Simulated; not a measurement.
# YbAs (Fm-3m): equation of state with a fit

Where is the equilibrium volume of YbAs (Fm-3m), and how stiff is it? The task is an equation of state with a fit, for YbAs (Fm-3m).

Computed with an electronic-structure code through its Python package. Level of theory: DFT PBE, plane waves, PAW.

**Experimental background.**

Shubnikov–de Haas oscillations in flux-grown single crystals, with the field along [001], give cyclotron masses of 0.175 m₀ for the α electron pocket, 0.256 m₀ for the β hole pocket and 0.541 m₀ for the γ hole pocket, from Lifshitz–Kosevich fits [1]. They compare with calculated masses of the same extremal orbits, not with band-edge curvatures. Coupling to phonons and interactions between electrons raise them above bare band masses. The Fermi surface resembles that of non-magnetic LuAs; the source takes this as a sign of localized 4f states in the temperature range of its analysis [1].

Earlier work, quoted in the same paper, gives type-III antiferromagnetic order below 0.5 K, with a reduced moment of 0.85 μB per Yb [1]. The low ordering temperature, against an exchange scale near 10 K, was first attributed to the Kondo effect; the source suggests that magnetic frustration could be the cause [1]. The ordering temperature alone is therefore a poor test of calculated exchange constants. The moment needs a calculation with spin-orbit coupling and the crystal field: the free Yb³⁺ ion has roughly 4 μB, and a spin-only moment near 1 μB would agree only by accident.

Sources

[1] "Extremely large magnetoresistance and compensated Fermi surfaces in the antiferromagnetic semimetal YbAs" (2019, arXiv:1906.11383)

This is context; the session makes no direct comparison.

## 1. The structure

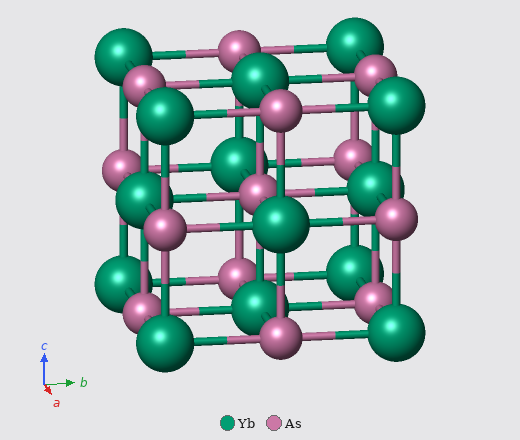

The starting structure, viewed slightly off an axis; ytterbium teal, arsenic pink. The cell is the conventional one. Atoms on cell faces are repeated.

The script holds or builds the structure itself.

## 2. The script

ybas.py

```python
'''Energy against volume for YbAs, with a fit.'''

import warnings

import dft as az
import numpy as np

FUNCTIONAL = 'pbe'
WIDTH_EV = 0.1
CUTOFF = 500
MESH = (7, 7, 7)

VECTORS = np.array([
    [0.0, 2.849, 2.849],
    [2.849, 0.0, 2.849],
    [2.849, 2.849, 0.0],
])
SITES = [
    ('Yb', (0.0, 0.0, 0.0)),
    ('As', (0.5, 0.5, 0.5)),
]


def crystal_on(cell):
    crystal = az.Crystal(lattice=az.Lattice.of(cell))
    for symbol, position in SITES:
        crystal = crystal.atom(symbol, position)
    return crystal


def main() -> None:
    warnings.simplefilter('ignore', az.DeckWarning)

    # uniform scaling of the cell
    volumes, energies = [], []
    for scale in np.linspace(0.9, 1.1, 9):
        cell = VECTORS * scale ** (1 / 3)
        job = (
            crystal_on(cell).calculation()
            .functional(FUNCTIONAL)
            .occupations(az.OccupationsMethod.GAUSSIAN, width=WIDTH_EV)
            .basis(CUTOFF)
            .kpoints(*MESH)
        )
        data = job.run(threads=1, pin='off').report
        volumes.append(abs(np.linalg.det(cell)) / len(SITES))
        energies.append(data['free_energy_ev'] / len(SITES))
        print(f'V = {volumes[-1]:8.4f} A^3/atom  F = {energies[-1]:.5f} eV/atom')

    # third-order Birch-Murnaghan: a cubic in V^(-2/3)
    x = np.array(volumes) ** (-2 / 3)
    poly = np.polynomial.Polynomial.fit(x, energies, 3).convert()
    roots = poly.deriv().roots()
    x0 = min((r.real for r in roots if abs(r.imag) < 1e-9 and poly.deriv(2)(r.real) > 0), key=lambda r: abs(r - x.mean()))
    v0 = x0 ** -1.5
    b0 = 4 / 9 * poly.deriv(2)(x0) * v0 ** (-7 / 3) * 160.21766
    b1 = 4 + 2 / 3 * x0 * poly.deriv(3)(x0) / poly.deriv(2)(x0)
    print(f'V0 = {v0:.4f} A^3/atom, B0 = {b0:.1f} GPa, dB/dP = {b1:.2f}')


if __name__ == '__main__':
    main()
```

## 3. Launch

Launch:

```console
python ybas.py
```

Output:

```text
V =  20.8123 A^3/atom  F = -9326.59033 eV/atom
V =  21.3904 A^3/atom  F = -9326.63217 eV/atom
V =  21.9685 A^3/atom  F = -9326.66445 eV/atom
V =  22.5466 A^3/atom  F = -9326.68832 eV/atom
V =  23.1248 A^3/atom  F = -9326.70474 eV/atom
V =  23.7029 A^3/atom  F = -9326.71460 eV/atom
V =  24.2810 A^3/atom  F = -9326.71865 eV/atom
V =  24.8591 A^3/atom  F = -9326.71756 eV/atom
V =  25.4372 A^3/atom  F = -9326.71195 eV/atom
V0 = 24.4394 A^3/atom, B0 = 58.1 GPa, dB/dP = 4.14
```

It took 15 s on 1 thread of Arm Neoverse V1, shared host; peak memory 0.4 GiB.

## 4. The engine's runs

The 9 runs, in the order started:

```csv
run,volume (Å³/atom),energy from run 7 (meV/atom),SCF cycles,CPU time (s)
1,20.812,128.32,6,1.3
2,21.390,86.48,6,1.1
3,21.969,54.19,8,1.4
4,22.547,30.33,8,1.4
5,23.125,13.90,8,1.5
6,23.703,4.05,9,1.7
7,24.281,0.00,9,1.7
8,24.859,1.08,9,1.7
9,25.437,6.70,9,2
```

Energies are free energies F = E - TS of the smeared occupations. 

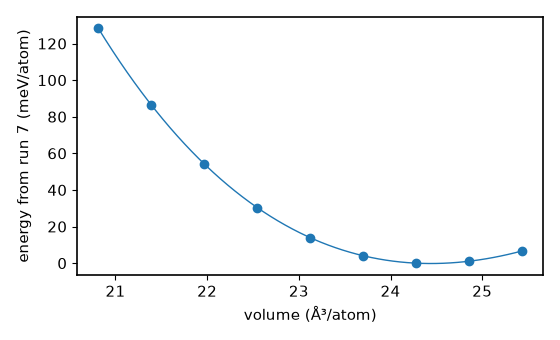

Energy against volume; the line is a third-order Birch-Murnaghan fit.

## 5. What came out

| quantity | value |
| --- | --- |
| runs compared | 9 |
| range of energy | 128.32 meV/atom |
| lowest point, volume (Å³/atom) | 24.281 |
| equilibrium volume (fit) | 24.44 Å³/atom |
| bulk modulus (fit) | 58 GPa |

What this shows: A third-order Birch-Murnaghan fit through the 9 points has its minimum at 24.44 Å³ an atom, 5.7 % above the typed cell, with a bulk modulus of 58 GPa and dB/dP = 4.1. From that minimum the energy rises by 128.5 meV an atom on the compressed side and 6.9 meV on the expanded side. The window is off centre, so dB/dP is rough. Semilocal functionals put the nearly full 4f shell of Yb too close to the Fermi level. For a metal this k-point mesh is coarse: on a finer one energies can move by several to tens of meV an atom and pressures by half a GPa or more, differences at one mesh by less.
